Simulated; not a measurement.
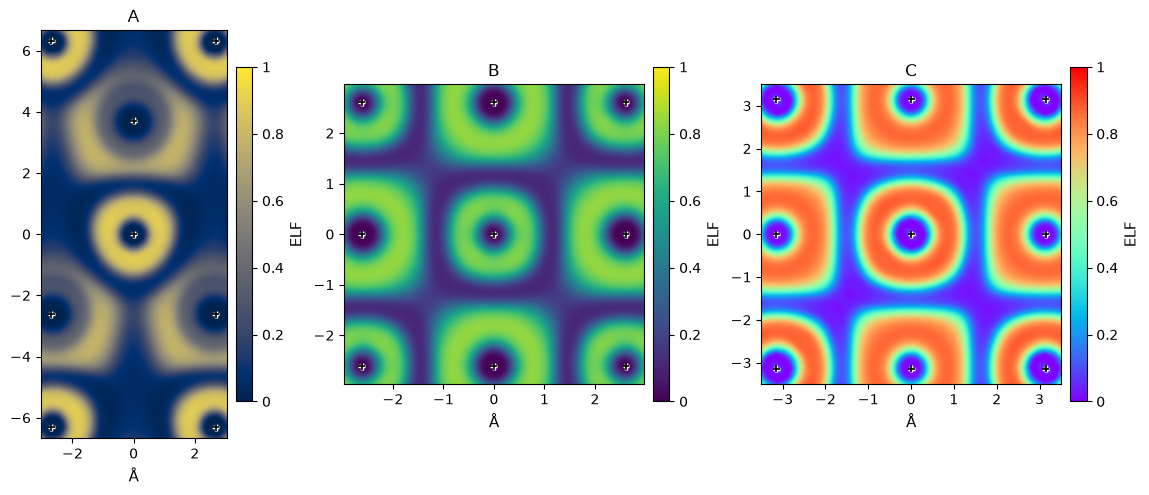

The ELF of 3 systems, each on a plane through atoms (crosses mark nuclei in the plane).

Method: DFT r2SCAN, scalar-relativistic, plane waves, PAW.

System 1: BaSn, the (001) plane of the conventional cell. Space group Cmcm.

```yaml
crystal:
  lattice:
    - [5.37385, 0.00000, 0.00000]
    - [0.00000, 12.63546, 0.00000]
    - [0.00000, 0.00000, 4.70724]
  atoms:
    - { symbol: Ba, position: [0.00000, 0.13435, 0.25000] }
    - { symbol: Ba, position: [0.50000, 0.63435, 0.25000] }
    - { symbol: Ba, position: [0.00000, 0.86565, 0.75000] }
    - { symbol: Ba, position: [0.50000, 0.36565, 0.75000] }
    - { symbol: Sn, position: [0.00000, 0.42729, 0.25000] }
    - { symbol: Sn, position: [0.50000, 0.92729, 0.25000] }
    - { symbol: Sn, position: [0.00000, 0.57271, 0.75000] }
    - { symbol: Sn, position: [0.50000, 0.07271, 0.75000] }
```

System 2: ZrS, the (010) plane of the conventional cell. Space group Fm-3m.

```
Zr S
1.0
     5.22852    0.00000    0.00000
     0.00000    5.22852    0.00000
     0.00000    0.00000    5.22852
Zr S
4 4
Direct
  0.00000 0.00000 0.00000
  0.50000 0.50000 0.00000
  0.50000 0.00000 0.50000
  0.00000 0.50000 0.50000
  0.50000 0.00000 0.00000
  0.00000 0.50000 0.00000
  0.00000 0.00000 0.50000
  0.50000 0.50000 0.50000
```

System 3: BaS, the (010) plane of the conventional cell. Space group Fm-3m; changed on purpose from its base cell (volume × 0.94); computed pressure about 3 GPa in this cell.

```cif
data_structure
_symmetry_space_group_name_H-M 'P 1'
_symmetry_Int_Tables_number 1
_cell_length_a 6.2943
_cell_length_b 6.2943
_cell_length_c 6.2943
_cell_angle_alpha 90.000
_cell_angle_beta 90.000
_cell_angle_gamma 90.000
_cell_volume 249.37
loop_
_atom_site_label
_atom_site_type_symbol
_atom_site_fract_x
_atom_site_fract_y
_atom_site_fract_z
_atom_site_occupancy
Ba1 Ba 0.00000 0.00000 0.00000 1
Ba2 Ba 0.50000 0.50000 0.00000 1
Ba3 Ba 0.50000 0.00000 0.50000 1
Ba4 Ba 0.00000 0.50000 0.50000 1
S1 S 0.50000 0.00000 0.00000 1
S2 S 0.00000 0.50000 0.00000 1
S3 S 0.00000 0.00000 0.50000 1
S4 S 0.50000 0.50000 0.50000 1
```

Question: Which map belongs to which system?

Answer: Panel A is system 1, BaSn: the plane holds Ba and Sn. Panel B is system 2, ZrS: the plane holds Zr and S. Zr–S (2.61 Å): the ELF peaks at about 0.85 in the valence shell of S, 0.8 Å from its nucleus, and is about 0.25 at the midpoint; no localised pair shows between them. Panel C is system 3, BaS: the plane holds Ba and S. Ba–S (3.15 Å): the ELF peaks at about 0.85 in the valence shell of S, 0.9 Å from its nucleus, and drops to about 0.10 between the two atoms: an ionic contact with no shared pair.

Timing: 3 timed runs behind this (r2SCAN single point; inputs of 2 to 4 atoms) needed 4 s to 2.4 min of wall time each, on one thread of Arm Neoverse V1. Launch command: `dft run input.yaml --threads 1 --pin off --max-ram 2560MiB --backend cpu --events-out ev --progress --plain --runs-dir out`. The hosts were shared with other jobs. The program was a development build.
